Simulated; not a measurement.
**Geometry relaxation of HfN (part 1 of 3)**

System: HfN (slab, 24 atoms in the cell).
Method: DFT PBE+D3(BJ), scalar-relativistic, plane waves, PAW, no spin polarisation.

The structure derives from an entry of the Crystallography Open Database. The input holds or restrains some coordinates. It belongs to a series of runs on one base structure; here: clean slab, lower planes held. Figures and captions count atoms from 1; the log counts them from 0 in places.

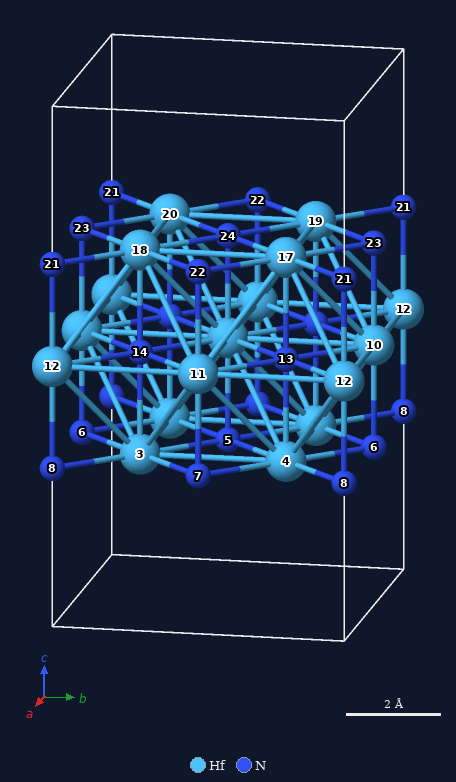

Figure 1. The starting structure (ball-and-stick view of the cell of the calculation, with the vacuum cut short, seen slightly off an axis; atoms are numbered from 1 in the order of the input). An atom can appear more than once, as a periodic image.

### The input
```yaml
crystal:
  lattice:
    - [6.3878118675, 0.0, 0.0]
    - [0.0, 6.3878118675, 0.0]
    - [0.0, 0.0, 20.5168650885]
  atoms:
    - { symbol: Hf, position: [0.25, 0.25, 0.3899231177] }
    - { symbol: Hf, position: [0.25, 0.75, 0.3899231177] }
    - { symbol: Hf, position: [0.75, 0.25, 0.3899231177] }
    - { symbol: Hf, position: [0.75, 0.75, 0.3899231177] }
    - { symbol: "N", position: [0.5, 0.5, 0.3899231177] }
    - { symbol: "N", position: [0.5, 0.0, 0.3899231177] }
    - { symbol: "N", position: [0.0, 0.5, 0.3899231177] }
    - { symbol: "N", position: [0.0, 0.0, 0.3899231177] }
    - { symbol: Hf, position: [0.5, 0.5, 0.5] }
    - { symbol: Hf, position: [0.5, 0.0, 0.5] }
    - { symbol: Hf, position: [0.0, 0.5, 0.5] }
    - { symbol: Hf, position: [0.0, 0.0, 0.5] }
    - { symbol: "N", position: [0.75, 0.75, 0.5] }
    - { symbol: "N", position: [0.75, 0.25, 0.5] }
    - { symbol: "N", position: [0.25, 0.75, 0.5] }
    - { symbol: "N", position: [0.25, 0.25, 0.5] }
    - { symbol: Hf, position: [0.75, 0.75, 0.6100768823] }
    - { symbol: Hf, position: [0.75, 0.25, 0.6100768823] }
    - { symbol: Hf, position: [0.25, 0.75, 0.6100768823] }
    - { symbol: Hf, position: [0.25, 0.25, 0.6100768823] }
    - { symbol: "N", position: [0.0, 0.0, 0.6100768823] }
    - { symbol: "N", position: [0.0, 0.5, 0.6100768823] }
    - { symbol: "N", position: [0.5, 0.0, 0.6100768823] }
    - { symbol: "N", position: [0.5, 0.5, 0.6100768823] }
basis:
  ecutwfc: 420
kpoints:
  mp_grid: { grid: [3, 3, 1] }
hamiltonian:
  xc: pbe
  dispersion: d3bj
scf:
  occupations: { method: gaussian, width: 0.1 }
output:
  forces: true
  eigenvalues: true
  write_density: true
  write_potential: true
  elf: true
  volumetric_format: npy
relax:
  adjacent_minimum: "off"
  f_tol: 0.03
  max_steps: 70
  constraints: [{ sites: [0, 1, 2, 3, 4, 5, 6, 7] }]
efield:
  axis: 3
  dipole_correction: true
  ramp_width: 0.04
```

Run as:
```bash
dft run input.yaml --threads 4 --pin off --max-ram 10240MiB --backend cpu --events-out ev --progress --plain --runs-dir out
```

### What the program printed
```
Engine: dft, x86_64-unknown-linux-gnu
Pseudopotentials: kind: paw
Pseudopotential: Hf, paw, valence charge 26, recommended cutoff 420 eV (normal), Hf.paw
Pseudopotential: N, paw, valence charge 5, recommended cutoff 420 eV (normal), N.paw
Functional definition: PBE
  parameter kappa = 0.804
  parameter beta = 0.06672455060314922
  exchange = pbe_x(kappa = kappa, mu = beta*pi^2/3)
  correlation = pbe_c(beta = beta)
Crystal: 24 atoms, lattice volume = 837.173 Å³
Basis set: ecut = 420 eV, 16417 PW (Γ), exchange–correlation on 90×90×288 points (8 copies of the dense FFT grid, shifted against one another)
Bands: 224, of which v1, the nominal top of the filled ones, is band 186 counted from 1 (185 counted from 0)
Symmetry: 32 space group operations
k-points: 3 of 9
Non-local potential: Hf, projectors of the file, l = 0: 3, l = 1: 2, l = 2: 2, l = 3: 3
Non-local potential: N, projectors of the file, l = 0: 2, l = 1: 2, l = 2: 1
PAW form: soft (Blöchl's): semilocal exchange-correlation on the pseudo side does not see the compensation charge
PAW one-centre angular grid: Hf, 590 points (default); XC on 64 Gauss nodes
PAW one-centre angular grid: N, 110 points (default); XC on 64 Gauss nodes
Initial density: superposition of atomic densities (neutral atoms: chi_scale 0, normalization atom), corrected by the library's trained network
Initial wavefunctions: pseudopotential atomic-orbital guess
Functional: x = pbe(κ = 0.804, μ = 0.2195149727645171), c = pbe(β = 0.06672455060314922)
SCF iter   1: F=—  HF=-193302.257549 eV  |F-HF|=—  |Δ(HF+E_count)|=         —  Δρ=3.13e-3  dr2=5.65e-1  ethr=1.77e-3  p=0.000 e·Å  D=7.59e-14 V/Å  ΔV_dip=-0.00 eV  dr2_dipole=1.79e-7  V_vac-E_F(+/−)=2.81/2.81 eV  ⟨swp⟩=6.3  Hψ=2645  notcnv=0  defer=8
efield: sawtooth ramp at fractional position 0.9800 (placed from the atoms, in the widest stretch of the axis that holds none; the zero of the levels goes with the place), width 0.0400; the density the first Hamiltonian is built on has a dipole p = 0.000 e·Å; the dipole correction subtracts the counter field D = 7.59e-14 V/Å, which shifts the + side's vacuum level by -0.00 eV against the − side's; the planar-averaged density in the ramp window peaks in size at 5.3e-5 e/Å³
preconditioner: auto → LDOS  [metal: Δε(μ)=0.080 eV  Ē_g=17.241 eV  σ=0.100 eV  W_gap=0.43  n_scr=202 (ndim 8)  ℏωp=23.9 eV  f_vac=0.610  D(μ)=10.10/eV (n_scr^D=48)  β→1.0]
SCF iter   2: F=—  HF=-193302.233883 eV  |F-HF|=—  |Δ(HF+E_count)|=   2.37e-2  Δρ=2.24e-3  dr2=5.99e-2  ethr=1.52e-4  p=0.000 e·Å  D=7.34e-6 V/Å  ΔV_dip=-0.00 eV  dr2_dipole=2.68e-6  V_vac-E_F(+/−)=2.96/2.96 eV  ⟨swp⟩=2.0  Hψ=1099  notcnv=0  defer=84
SCF iter   3: F=—  HF=-193302.232422 eV  |F-HF|=—  |Δ(HF+E_count)|=   1.46e-3  Δρ=7.88e-4  dr2=1.33e-2  ethr=1.61e-5  p=0.000 e·Å  D=6.21e-6 V/Å  ΔV_dip=-0.00 eV  dr2_dipole=6.79e-7  V_vac-E_F(+/−)=2.95/2.95 eV  ⟨swp⟩=3.0  Hψ=1157  notcnv=0  defer=84
SCF iter   4: F=—  HF=-193302.230673 eV  |F-HF|=—  |Δ(HF+E_count)|=   1.75e-3  Δρ=2.05e-4  dr2=2.23e-3  ethr=3.59e-6  p=0.000 e·Å  D=5.53e-6 V/Å  ΔV_dip=-0.00 eV  dr2_dipole=1.72e-10  V_vac-E_F(+/−)=2.97/2.97 eV  ⟨swp⟩=2.0  Hψ=1106  notcnv=0  defer=84
SCF iter   5: F=—  HF=-193302.230495 eV  |F-HF|=—  |Δ(HF+E_count)|=   1.78e-4  Δρ=8.00e-5  dr2=1.75e-4  ethr=6.00e-7  p=0.000 e·Å  D=3.56e-6 V/Å  ΔV_dip=-0.00 eV  dr2_dipole=1.84e-8  V_vac-E_F(+/−)=2.97/2.97 eV  ⟨swp⟩=2.3  Hψ=1052  notcnv=0  defer=80
SCF iter   6: F=—  HF=-193302.230479 eV  |F-HF|=—  |Δ(HF+E_count)|=   1.59e-5  Δρ=3.53e-5  dr2=4.51e-5  ethr=4.71e-8  p=0.000 e·Å  D=2.53e-6 V/Å  ΔV_dip=-0.00 eV  dr2_dipole=1.58e-9  V_vac-E_F(+/−)=2.98/2.98 eV  ⟨swp⟩=4.0  Hψ=1519  notcnv=0  defer=80
SCF iter   7: F=-193302.230483 eV  HF=-193302.230484 eV  |F-HF|=8.75e-7  |Δ(HF+E_count)|=   4.59e-6  Δρ=1.48e-5  dr2=4.30e-6  ethr=6.05e-9  p=0.000 e·Å  D=1.03e-6 V/Å  ΔV_dip=-0.00 eV  dr2_dipole=1.77e-10  V_vac-E_F(+/−)=2.98/2.98 eV  ⟨swp⟩=22.7  Hψ=9035  notcnv=0
SCF 1 converged in 7 iterations: F = -193302.230483 eV  dr2 = 4.30e-6
  greatest PAW one-centre occupation: 0.998 electrons in one spin orbital (limit 2), on the Hf atom at site 3 (counted from 0), in its partial waves of l = 0
relax step   1: F+E_penalty+E_count = -193302.23048284 eV  Δ(F+E_penalty+E_count) = +0.000e0 eV  max|allowed force component| = 1.500e0 eV/Å  Δτ_max = 0.0000 Å  (7 SCF iters, dr2 threshold 2.25e-5 eV, accepted)
Initial density: handed on by an earlier stage of this run
Initial wavefunctions: those handed on with the density
iter 1 solved again at ethr=1.84e-4 eV; its pass at ethr=3.10e-3 eV (dr2=6.85e-1 eV) is discarded
SCF iter   1: F=—  HF=-193302.840498 eV  |F-HF|=—  |Δ(HF+E_count)|=         —  Δρ=7.81e-3  dr2=6.89e-1  ethr=1.84e-4  p=0.000 e·Å  D=1.04e-6 V/Å  ΔV_dip=-0.00 eV  dr2_dipole=2.58e-2  V_vac-E_F(+/−)=2.91/2.91 eV  ⟨swp⟩=1.7  Hψ=2625  notcnv=0  defer=69
efield: sawtooth ramp at fractional position 0.9800 (handed on by an earlier solve), width 0.0400; the density the first Hamiltonian is built on has a dipole p = 0.000 e·Å; the dipole correction subtracts the counter field D = 1.04e-6 V/Å, which shifts the + side's vacuum level by -0.00 eV against the − side's; the planar-averaged density in the ramp window peaks in size at 3.3e-6 e/Å³
preconditioner: auto → LDOS  [insulator: Δε(μ)=0.177 eV  Ē_g=17.403 eV  σ=0.100 eV  W_gap=0.78  n_scr=202 (ndim 8)  ℏωp=23.9 eV  f_vac=0.617  D(μ)=6.34/eV (n_scr^D=26)  ε∞_Penn≈2.9  β→1.0]
SCF iter   2: F=—  HF=-193302.835826 eV  |F-HF|=—  |Δ(HF+E_count)|=   4.67e-3  Δρ=5.28e-3  dr2=7.83e-1  ethr=1.84e-4  p=0.090 e·Å  D=1.94e-2 V/Å  ΔV_dip=-0.40 eV  dr2_dipole=1.96e-1  V_vac-E_F(+/−)=2.62/3.01 eV  ⟨swp⟩=2.0  Hψ=1077  notcnv=0  defer=69
SCF iter   3: F=—  HF=-193302.760776 eV  |F-HF|=—  |Δ(HF+E_count)|=   7.50e-2  Δρ=1.63e-3  dr2=3.71e-2  ethr=1.84e-4  p=0.105 e·Å  D=2.27e-2 V/Å  ΔV_dip=-0.47 eV  dr2_dipole=4.26e-4  V_vac-E_F(+/−)=2.55/3.02 eV  ⟨swp⟩=2.0  Hψ=1213  notcnv=0  defer=85
SCF iter   4: F=—  HF=-193302.755372 eV  |F-HF|=—  |Δ(HF+E_count)|=   5.40e-3  Δρ=4.83e-4  dr2=2.56e-3  ethr=9.96e-6  p=0.126 e·Å  D=2.72e-2 V/Å  ΔV_dip=-0.56 eV  dr2_dipole=8.29e-6  V_vac-E_F(+/−)=2.49/3.05 eV  ⟨swp⟩=3.0  Hψ=1373  notcnv=0  defer=85
SCF iter   5: F=—  HF=-193302.754938 eV  |F-HF|=—  |Δ(HF+E_count)|=   4.34e-4  Δρ=1.23e-4  dr2=3.28e-4  ethr=6.89e-7  p=0.134 e·Å  D=2.90e-2 V/Å  ΔV_dip=-0.60 eV  dr2_dipole=1.89e-4  V_vac-E_F(+/−)=2.47/3.06 eV  ⟨swp⟩=2.3  Hψ=1174  notcnv=0  defer=85
SCF iter   6: F=—  HF=-193302.754962 eV  |F-HF|=—  |Δ(HF+E_count)|=   2.40e-5  Δρ=8.52e-5  dr2=1.23e-4  ethr=8.81e-8  p=0.142 e·Å  D=3.07e-2 V/Å  ΔV_dip=-0.63 eV  dr2_dipole=2.30e-5  V_vac-E_F(+/−)=2.45/3.08 eV  ⟨swp⟩=3.0  Hψ=1253  notcnv=0  defer=85
SCF iter   7: F=-193302.754943 eV  HF=-193302.754949 eV  |F-HF|=5.64e-6  |Δ(HF+E_count)|=   1.30e-5  Δρ=2.48e-5  dr2=1.21e-5  ethr=2.69e-8  p=0.146 e·Å  D=3.15e-2 V/Å  ΔV_dip=-0.65 eV  dr2_dipole=7.29e-6  V_vac-E_F(+/−)=2.44/3.08 eV  ⟨swp⟩=23.0  Hψ=8430  notcnv=0
SCF 2 converged in 7 iterations: F = -193302.754943 eV  dr2 = 1.21e-5
relax step   2: F+E_penalty+E_count = -193302.75494314 eV  Δ(F+E_penalty+E_count) = -5.245e-1 eV  max|allowed force component| = 9.192e-1 eV/Å  Δτ_max = 0.1885 Å  (7 SCF iters, dr2 threshold 1.00e-4 eV, accepted)
SCF iter   1: F=—  HF=-193302.892579 eV  |F-HF|=—  |Δ(HF+E_count)|=         —  Δρ=2.58e-3  dr2=2.07e-1  ethr=1.34e-4  p=0.146 e·Å  D=3.15e-2 V/Å  ΔV_dip=-0.65 eV  dr2_dipole=3.30e-2  V_vac-E_F(+/−)=2.46/3.11 eV  ⟨swp⟩=3.0  Hψ=1301  notcnv=0  defer=86
efield: sawtooth ramp at fractional position 0.9800 (handed on by an earlier solve), width 0.0400; the density the first Hamiltonian is built on has a dipole p = 0.146 e·Å; the dipole correction subtracts the counter field D = 3.15e-2 V/Å, which shifts the + side's vacuum level by -0.65 eV against the − side's; the planar-averaged density in the ramp window peaks in size at 4.9e-6 e/Å³
preconditioner: auto → LDOS  [insulator: Δε(μ)=0.285 eV  Ē_g=17.345 eV  σ=0.100 eV  W_gap=0.95  n_scr=202 (ndim 8)  ℏωp=23.9 eV  f_vac=0.614  D(μ)=1.80/eV (n_scr^D=4)  ε∞_Penn≈2.9  β→1.0]
SCF iter   2: F=—  HF=-193302.897148 eV  |F-HF|=—  |Δ(HF+E_count)|=   4.57e-3  Δρ=2.21e-3  dr2=2.65e-1  ethr=5.57e-5  p=0.128 e·Å  D=2.77e-2 V/Å  ΔV_dip=-0.57 eV  dr2_dipole=5.55e-2  V_vac-E_F(+/−)=2.50/3.07 eV  ⟨swp⟩=2.0  Hψ=1228  notcnv=0  defer=86
SCF iter   3: F=—  HF=-193302.872623 eV  |F-HF|=—  |Δ(HF+E_count)|=   2.45e-2  Δρ=4.04e-4  dr2=1.52e-3  ethr=5.57e-5  p=0.128 e·Å  D=2.77e-2 V/Å  ΔV_dip=-0.57 eV  dr2_dipole=7.65e-5  V_vac-E_F(+/−)=2.50/3.07 eV  ⟨swp⟩=2.0  Hψ=1037  notcnv=0  defer=86
SCF iter   4: F=—  HF=-193302.872231 eV  |F-HF|=—  |Δ(HF+E_count)|=   3.92e-4  Δρ=1.52e-4  dr2=2.37e-4  ethr=4.08e-7  p=0.124 e·Å  D=2.68e-2 V/Å  ΔV_dip=-0.55 eV  dr2_dipole=8.54e-6  V_vac-E_F(+/−)=2.52/3.06 eV  ⟨swp⟩=3.0  Hψ=1605  notcnv=0  defer=86
SCF iter   5: F=-193302.872189 eV  HF=-193302.872203 eV  |F-HF|=1.36e-5  |Δ(HF+E_count)|=   2.77e-5  Δρ=3.96e-5  dr2=2.35e-5  ethr=1.42e-8  p=0.122 e·Å  D=2.63e-2 V/Å  ΔV_dip=-0.54 eV  dr2_dipole=6.08e-6  V_vac-E_F(+/−)=2.52/3.06 eV  ⟨swp⟩=21.0  Hψ=8348  notcnv=0
SCF 3 converged in 5 iterations: F = -193302.872189 eV  dr2 = 2.35e-5
relax step   3: F+E_penalty+E_count = -193302.87218933 eV  Δ(F+E_penalty+E_count) = -1.172e-1 eV  max|allowed force component| = 1.472e-1 eV/Å  Δτ_max = 0.0495 Å  (5 SCF iters, dr2 threshold 5.28e-5 eV, accepted)
SCF iter   1: F=—  HF=-193302.880259 eV  |F-HF|=—  |Δ(HF+E_count)|=         —  Δρ=5.78e-4  dr2=4.76e-3  ethr=3.31e-5  p=0.122 e·Å  D=2.63e-2 V/Å  ΔV_dip=-0.54 eV  dr2_dipole=1.58e-4  V_vac-E_F(+/−)=2.52/3.06 eV  ⟨swp⟩=2.0  Hψ=1128  notcnv=0  defer=22
efield: sawtooth ramp at fractional position 0.9800 (handed on by an earlier solve), width 0.0400; the density the first Hamiltonian is built on has a dipole p = 0.122 e·Å; the dipole correction subtracts the counter field D = 2.63e-2 V/Å, which shifts the + side's vacuum level by -0.54 eV against the − side's; the planar-averaged density in the ramp window peaks in size at 4.6e-6 e/Å³
preconditioner: auto → LDOS  [insulator: Δε(μ)=0.259 eV  Ē_g=17.350 eV  σ=0.100 eV  W_gap=0.93  n_scr=202 (ndim 8)  ℏωp=23.9 eV  f_vac=0.615  D(μ)=2.26/eV (n_scr^D=4)  ε∞_Penn≈2.9  β→1.0]
SCF iter   2: F=—  HF=-193302.879866 eV  |F-HF|=—  |Δ(HF+E_count)|=   3.93e-4  Δρ=4.88e-4  dr2=3.90e-3  ethr=1.28e-6  p=0.118 e·Å  D=2.54e-2 V/Å  ΔV_dip=-0.52 eV  dr2_dipole=2.29e-4  V_vac-E_F(+/−)=2.53/3.05 eV  ⟨swp⟩=3.0  Hψ=1549  notcnv=0  defer=35
SCF iter   3: F=—  HF=-193302.878868 eV  |F-HF|=—  |Δ(HF+E_count)|=   9.99e-4  Δρ=1.08e-4  dr2=1.76e-4  ethr=1.05e-6  p=0.121 e·Å  D=2.61e-2 V/Å  ΔV_dip=-0.54 eV  dr2_dipole=1.78e-5  V_vac-E_F(+/−)=2.52/3.06 eV  ⟨swp⟩=2.0  Hψ=1089  notcnv=0  defer=35
SCF iter   4: F=—  HF=-193302.878812 eV  |F-HF|=—  |Δ(HF+E_count)|=   5.51e-5  Δρ=2.39e-5  dr2=5.82e-6  ethr=4.74e-8  p=0.121 e·Å  D=2.61e-2 V/Å  ΔV_dip=-0.54 eV  dr2_dipole=1.03e-6  V_vac-E_F(+/−)=2.52/3.06 eV  ⟨swp⟩=3.0  Hψ=1271  notcnv=0  defer=35
SCF iter   5: F=—  HF=-193302.878813 eV  |F-HF|=—  |Δ(HF+E_count)|=   4.65e-7  Δρ=1.12e-5  dr2=2.04e-6  ethr=3.64e-10  p=0.121 e·Å  D=2.62e-2 V/Å  ΔV_dip=-0.54 eV  dr2_dipole=8.00e-7  V_vac-E_F(+/−)=2.52/3.06 eV  ⟨swp⟩=20.0  Hψ=8038  notcnv=0
SCF iter   6: F=-193302.878812 eV  HF=-193302.878812 eV  |F-HF|=4.05e-7  |Δ(HF+E_count)|=   4.34e-7  Δρ=2.77e-6  dr2=3.77e-7  ethr=3.64e-10  p=0.121 e·Å  D=2.62e-2 V/Å  ΔV_dip=-0.54 eV  dr2_dipole=2.19e-7  V_vac-E_F(+/−)=2.52/3.06 eV  ⟨swp⟩=15.7  Hψ=7074  notcnv=0
SCF 4 converged in 6 iterations: F = -193302.878812 eV  dr2 = 3.77e-7
relax step   4: F+E_penalty+E_count = -193302.87881208 eV  Δ(F+E_penalty+E_count) = -6.623e-3 eV  max|allowed force component| = 6.683e-2 eV/Å  Δτ_max = 0.0123 Å  (6 SCF iters, dr2 threshold 1.35e-6 eV, accepted)
SCF iter   1: F=—  HF=-193302.880230 eV  |F-HF|=—  |Δ(HF+E_count)|=         —  Δρ=3.02e-4  dr2=1.33e-3  ethr=3.02e-6  p=0.121 e·Å  D=2.62e-2 V/Å  ΔV_dip=-0.54 eV  dr2_dipole=9.75e-5  V_vac-E_F(+/−)=2.52/3.06 eV  ⟨swp⟩=2.0  Hψ=1225  notcnv=0  defer=5
efield: sawtooth ramp at fractional position 0.9800 (handed on by an earlier solve), width 0.0400; the density the first Hamiltonian is built on has a dipole p = 0.121 e·Å; the dipole correction subtracts the counter field D = 2.62e-2 V/Å, which shifts the + side's vacuum level by -0.54 eV against the − side's; the planar-averaged density in the ramp window peaks in size at 4.6e-6 e/Å³
preconditioner: auto → LDOS  [insulator: Δε(μ)=0.255 eV  Ē_g=17.352 eV  σ=0.100 eV  W_gap=0.93  n_scr=202 (ndim 8)  ℏωp=23.9 eV  f_vac=0.615  D(μ)=2.34/eV (n_scr^D=4)  ε∞_Penn≈2.9  β→1.0]
SCF iter   2: F=—  HF=-193302.880145 eV  |F-HF|=—  |Δ(HF+E_count)|=   8.43e-5  Δρ=2.32e-4  dr2=1.04e-3  ethr=3.57e-7  p=0.119 e·Å  D=2.57e-2 V/Å  ΔV_dip=-0.53 eV  dr2_dipole=6.53e-5  V_vac-E_F(+/−)=2.53/3.06 eV  ⟨swp⟩=3.0  Hψ=1280  notcnv=0  defer=7
SCF iter   3: F=—  HF=-193302.879856 eV  |F-HF|=—  |Δ(HF+E_count)|=   2.89e-4  Δρ=5.69e-5  dr2=5.89e-5  ethr=2.80e-7  p=0.121 e·Å  D=2.61e-2 V/Å  ΔV_dip=-0.53 eV  dr2_dipole=4.69e-6  V_vac-E_F(+/−)=2.52/3.06 eV  ⟨swp⟩=2.0  Hψ=1110  notcnv=0  defer=7
SCF iter   4: F=—  HF=-193302.879840 eV  |F-HF|=—  |Δ(HF+E_count)|=   1.64e-5  Δρ=1.29e-5  dr2=1.44e-6  ethr=1.58e-8  p=0.121 e·Å  D=2.61e-2 V/Å  ΔV_dip=-0.54 eV  dr2_dipole=2.09e-7  V_vac-E_F(+/−)=2.52/3.06 eV  ⟨swp⟩=3.0  Hψ=1223  notcnv=0  defer=7
SCF iter   5: F=—  HF=-193302.879840 eV  |F-HF|=—  |Δ(HF+E_count)|=   6.84e-8  Δρ=5.52e-6  dr2=7.65e-7  ethr=3.87e-10  p=0.121 e·Å  D=2.61e-2 V/Å  ΔV_dip=-0.54 eV  dr2_dipole=4.08e-7  V_vac-E_F(+/−)=2.52/3.06 eV  ⟨swp⟩=3.0  Hψ=1191  notcnv=0  defer=7
SCF iter   6: F=-193302.879840 eV  HF=-193302.879840 eV  |F-HF|=7.83e-8  |Δ(HF+E_count)|=   1.42e-8  Δρ=1.44e-6  dr2=8.91e-8  ethr=2.69e-11  p=0.121 e·Å  D=2.62e-2 V/Å  ΔV_dip=-0.54 eV  dr2_dipole=5.58e-8  V_vac-E_F(+/−)=2.52/3.06 eV  ⟨swp⟩=15.3  Hψ=6733  notcnv=0
SCF 5 converged in 6 iterations: F = -193302.879840 eV  dr2 = 8.91e-8
relax step   5: F+E_penalty+E_count = -193302.87983997 eV  Δ(F+E_penalty+E_count) = -1.028e-3 eV  max|allowed force component| = 1.467e-2 eV/Å  Δτ_max = 0.0051 Å  (6 SCF iters, accepted)
```

Timing: a run of the PBE+D3(BJ) relaxation behind this (24 atoms in its input) took 2.2 min of wall time on 4 threads of Arm Neoverse V1, with a peak memory of 2.4 GiB. The host was shared, so the time is rough. The program was a development build.
